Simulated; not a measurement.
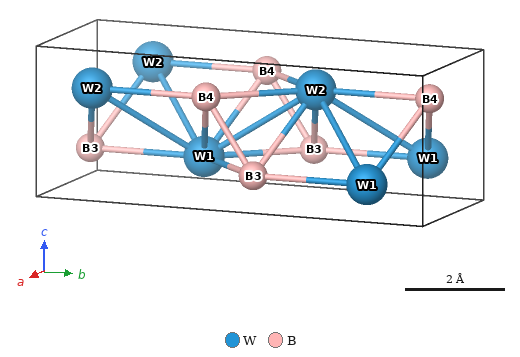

**Figure 1.** The input geometry of the first run (ball-and-stick view of the cell 2 times as large as that of the calculation, set on its symmetry axes, seen slightly off an axis; atoms are numbered from 1 in the order of the input).

## What a change does: single-point calculation on WB

System: WB (4 atoms in the cell).
Method of the first run: Kohn-Sham DFT of a periodic cell, LDA, built-in PAW, no spin polarisation.

The structure derives from a Materials Project entry. Text and figures count atoms from 1; the logs count them from 0 in places.

**Input, the first run**
```yaml
crystal:
  lattice:
    - [1.5913759417, -4.2692033574, 0.0]
    - [1.5913759417, 4.2692033574, 0.0]
    - [0.0, 0.0, 3.1156246239]
  atoms:
    - { symbol: W, position: [0.14461477, 0.85538523, 0.25] }
    - { symbol: W, position: [0.85538523, 0.14461477, 0.75] }
    - { symbol: B, position: [0.43897816, 0.56102184, 0.25] }
    - { symbol: B, position: [0.56102184, 0.43897816, 0.75] }
hamiltonian:
  xc: lda
  pseudopotentials: { kind: paw }
kpoints:
  mp_grid: { grid: [9, 9, 9] }
scf:
  occupations: { method: fermi_dirac, width: 0.05 }
output:
  forces: true
  stress: true
  eigenvalues: true
```

Command:
```bash
dft run input.yaml --threads 2 --pin off --max-ram 5632MiB --backend cpu --events-out ev --progress --plain --runs-dir out
```

Hardware: 2 threads of Intel Xeon @ 2.70GHz, 189 GiB of memory available, shared host.

**Output, shortened to warnings, some set-up lines, iterations and results (the first run)**
```
Basis set: ecut = 420 eV, 825 PW (Γ)
Symmetry: 8 space group operations
k-points: 125 of 729
Initial density: superposition of atomic densities (neutral atoms: chi_scale 0, normalization atom), corrected by the library's trained network
[...]
SCF iter   1: F=—  HF=-20560.794955 eV  |F-HF|=—  |Δ(HF+E_count)|=         —  Δρ=8.17e-3  dr2=4.08e-2  ethr=1.77e-3  ⟨swp⟩=5.8  Hψ=12415  notcnv=0
SCF iter   2: F=—  HF=-20560.787129 eV  |F-HF|=—  |Δ(HF+E_count)|=   7.83e-3  Δρ=4.45e-3  dr2=1.13e-2  ethr=1.20e-4  ⟨swp⟩=1.2  Hψ=3660  notcnv=0  defer=1
SCF iter   3: F=—  HF=-20560.784236 eV  |F-HF|=—  |Δ(HF+E_count)|=   2.89e-3  Δρ=5.06e-4  dr2=7.30e-5  ethr=3.32e-5  ⟨swp⟩=2.0  Hψ=3703  notcnv=0  defer=1
SCF iter   4: F=—  HF=-20560.784224 eV  |F-HF|=—  |Δ(HF+E_count)|=   1.17e-5  Δρ=5.52e-5  dr2=7.99e-7  ethr=2.15e-7  ⟨swp⟩=2.2  Hψ=3992  notcnv=0  defer=1
SCF iter   5: F=-20560.784224 eV  HF=-20560.784224 eV  |F-HF|=2.16e-8  |Δ(HF+E_count)|=   8.14e-8  Δρ=8.31e-6  dr2=3.57e-8  ethr=2.35e-9  ⟨swp⟩=2.2  Hψ=4018  notcnv=0  defer=1
SCF iter   6: F=-20560.784224 eV  HF=-20560.784224 eV  |F-HF|=2.98e-10  |Δ(HF+E_count)|=   6.94e-9  Δρ=1.41e-6  dr2=7.06e-10  ethr=1.05e-10  ⟨swp⟩=3.0  Hψ=9272  notcnv=0
SCF 1 converged in 6 iterations: F = -20560.784224 eV  dr2 = 7.06e-10
SCF converged after 6 iterations
Free energy (F): -20560.784224 eV
Harris-Foulkes:  -20560.784224 eV  (|F-HF|=2.98e-10)
Internal energy: -20560.771990 eV  (E = F + TS)
E sigma→0 (E₀):  -20560.778107 eV
Entropy (-TS):   -0.012234 eV (-3.059 meV/atom)
Fermi energy:    20.970645 eV
--- Per-component energies (eV) ---
  E_band       = -149.297328
  E_kinetic    = 1004.495260
  E_local      = -1330.781352  (includes V_loc(G=0)·N_el)
  E_nonlocal   = 34.593452
  E_hartree    = 483.611883
  E_xc         = -596.775238
  E_vxc        = -557.533398  (∫ρ·V_xc dr)
  E_paw        = -16764.656053  (= ΣΔE_a)
  E_vpaw       = -267.295046  (= ΣTr[D̂ρ^β])
  E_aug_tail   = -0.000122  (compensation charges beyond the density's cutoff)
  E_ewald      = -3391.917795
  E_core_change = 0.657974  (= ΣΔE_core)
  E_smearing   = -0.012234  (= −TS)
  E_closure    = 0.000000  (closes the sum)
  Σ components = -20560.784224   (vs F -20560.784224, Δ=0.00e0)
--- Forces (eV/Å), atoms counted from 1 ---
  atom   1  W      0.00000000     0.07960185     0.00000000
  atom   2  W      0.00000000    -0.07960185     0.00000000
  atom   3  B      0.00000000    -0.04516352     0.00000000
  atom   4  B      0.00000000     0.04516352     0.00000000
  max |Σ_I F_I| component: 0.00e0 eV/Å
--- Stress (GPa, compression-positive) ---
      -16.120050       0.000000       0.000000
        0.000000     -16.141144       0.000000
        0.000000       0.000000     -16.598972
  P = ⅓ Tr σ = -16.2867 GPa (-162.867 kbar)
```

The second run used a changed input.

**The two runs side by side**

| quantity | the first run | the second run |
| --- | --- | --- |
| outcome | converged | converged |
| free energy per atom (eV) | −5140.1961 | −5205.0237 |
| energy per atom, smearing taken to zero (eV) | −5140.1945 | −5205.0222 |
| gap on the mesh (eV) | 0.00 | 0.00 |
| pressure (GPa) | −16.29 | −10.43 |
| largest force (eV/Å) | 0.080 | 0.043 |
| SCF iterations | 6 | 6 |
| irreducible k-points | 125 | 125 |
| plane waves at Γ | 825 | 825 |
| wall time (shared host) | 5.2 s | 3.7 s |

Which change of the input explains these differences?

The change (lines with − go, lines with + come):
```diff
-  xc: lda
+  xc: pbesol
```

The total energies belong to different methods, so their difference says nothing on which is more stable or more accurate. The pressure goes from −16.29 to −10.43 GPa. The largest force goes from 0.080 to 0.043 eV/Å. The functional changes from LDA to PBEsol. Along LDA, PBEsol, PBE and RPBE the binding weakens and the preferred volume grows, so the same cell is under more pressure with the later ones. The number of SCF iterations is the same.

**Output, shortened to warnings, some set-up lines, iterations and results (the second run)**
```
Basis set: ecut = 420 eV, 825 PW (Γ), exchange–correlation on 64×64×48 points (8 copies of the dense FFT grid, shifted against one another)
Symmetry: 8 space group operations
k-points: 125 of 729
Initial density: superposition of atomic densities (neutral atoms: chi_scale 0, normalization atom), corrected by the library's trained network
[...]
SCF iter   1: F=—  HF=-20820.103154 eV  |F-HF|=—  |Δ(HF+E_count)|=         —  Δρ=6.92e-3  dr2=3.24e-2  ethr=1.77e-3  ⟨swp⟩=5.8  Hψ=12432  notcnv=0
SCF iter   2: F=—  HF=-20820.097152 eV  |F-HF|=—  |Δ(HF+E_count)|=   6.00e-3  Δρ=3.69e-3  dr2=9.20e-3  ethr=9.53e-5  ⟨swp⟩=1.1  Hψ=3634  notcnv=0
SCF iter   3: F=—  HF=-20820.094777 eV  |F-HF|=—  |Δ(HF+E_count)|=   2.37e-3  Δρ=3.42e-4  dr2=6.27e-5  ethr=2.71e-5  ⟨swp⟩=2.0  Hψ=3721  notcnv=0
SCF iter   4: F=—  HF=-20820.094763 eV  |F-HF|=—  |Δ(HF+E_count)|=   1.39e-5  Δρ=5.71e-5  dr2=1.17e-6  ethr=1.85e-7  ⟨swp⟩=2.0  Hψ=3747  notcnv=0
SCF iter   5: F=-20820.094763 eV  HF=-20820.094763 eV  |F-HF|=5.35e-8  |Δ(HF+E_count)|=   2.12e-7  Δρ=8.74e-6  dr2=6.83e-8  ethr=3.45e-9  ⟨swp⟩=2.0  Hψ=3826  notcnv=0
SCF iter   6: F=-20820.094763 eV  HF=-20820.094763 eV  |F-HF|=6.18e-11  |Δ(HF+E_count)|=   1.43e-8  Δρ=1.42e-6  dr2=4.57e-10  ethr=2.01e-10  ⟨swp⟩=3.3  Hψ=9678  notcnv=0
SCF 1 converged in 6 iterations: F = -20820.094763 eV  dr2 = 4.57e-10
SCF converged after 6 iterations
Free energy (F): -20820.094763 eV
Harris-Foulkes:  -20820.094763 eV  (|F-HF|=6.18e-11)
Internal energy: -20820.082519 eV  (E = F + TS)
E sigma→0 (E₀):  -20820.088641 eV
Entropy (-TS):   -0.012244 eV (-3.061 meV/atom)
Fermi energy:    21.172803 eV
--- Per-component energies (eV) ---
  E_band       = -143.270387
  E_kinetic    = 1003.178001
  E_local      = -1320.936293  (includes V_loc(G=0)·N_el)
  E_nonlocal   = 27.164928
  E_hartree    = 482.271872
  E_xc         = -596.990217
  E_vxc        = -556.828620  (∫ρ·V_xc dr)
  E_paw        = -17023.325901  (= ΣΔE_a)
  E_vpaw       = -260.392139  (= ΣTr[D̂ρ^β])
  E_aug_tail   = -0.000121  (compensation charges beyond the density's cutoff)
  E_ewald      = -3391.917795
  E_core_change = 0.473006  (= ΣΔE_core)
  E_smearing   = -0.012244  (= −TS)
  E_closure    = 0.000000  (closes the sum)
  Σ components = -20820.094763   (vs F -20820.094763, Δ=0.00e0)
--- Forces (eV/Å), atoms counted from 1 ---
  atom   1  W      0.00000000     0.04323450     0.00000000
  atom   2  W      0.00000000    -0.04323450     0.00000000
  atom   3  B      0.00000000     0.01962981     0.00000000
  atom   4  B      0.00000000    -0.01962981     0.00000000
  max |Σ_I F_I| component: 0.00e0 eV/Å
--- Stress (GPa, compression-positive) ---
      -10.364552       0.000000       0.000000
        0.000000     -10.408236       0.000000
        0.000000       0.000000     -10.505267
  P = ⅓ Tr σ = -10.4260 GPa (-104.260 kbar)
```

For both runs: Spin–orbit coupling is left out, which matters for W. For the first run: The cell is under a tension of 16.3 GPa at this level, so it is not at its volume of zero pressure. For the second run: The cell is under a tension of 10.4 GPa at this level, so it is not at its volume of zero pressure.
